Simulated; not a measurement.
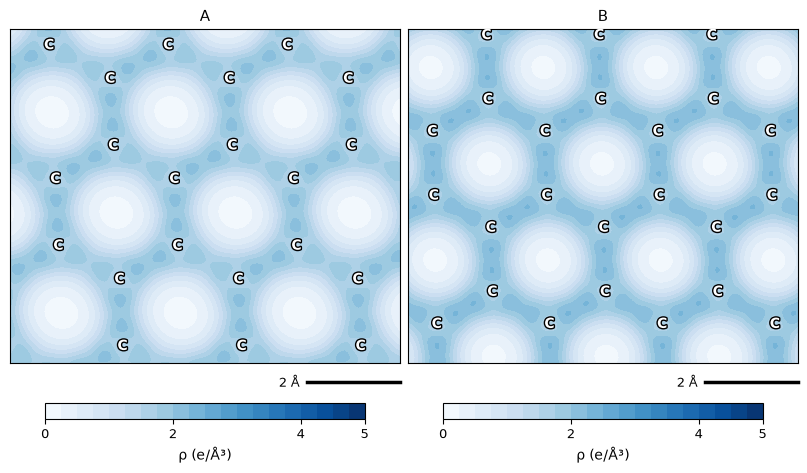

C. The valence charge density (pseudo) of two cells that differ in size and shape, on the (001) plane of each (indices in the axes of the calculation cell), at one length scale and on one colour scale: A has 12.7 Å³ an atom and B 10.9.

Space group Cmme; a point of a scan over the structure, not its minimum; a cell that goes back to a database of computed crystals (as listed there, or changed since), not necessarily the ambient phase; PAW files of the earlier set (soft_1).

Computed with DFT PBE, scalar-relativistic, plane waves, PAW.

### What does the compression do to the bonding and the properties?

From the larger cell to the smaller, the shortest C–C contact goes from 1.44 to 1.38 Å, and the density at its midpoint from 2 to 2.2 e/Å³; the pressure goes from −13 to 16 GPa.

Time and hardware: of two timed runs behind this (PBE single point; inputs of 4 atoms), the shorter took 18 s of wall time and the longer 20 s, on 2 threads of Arm Neoverse V1. The hosts were shared, so the times are rough. The program was a development build.
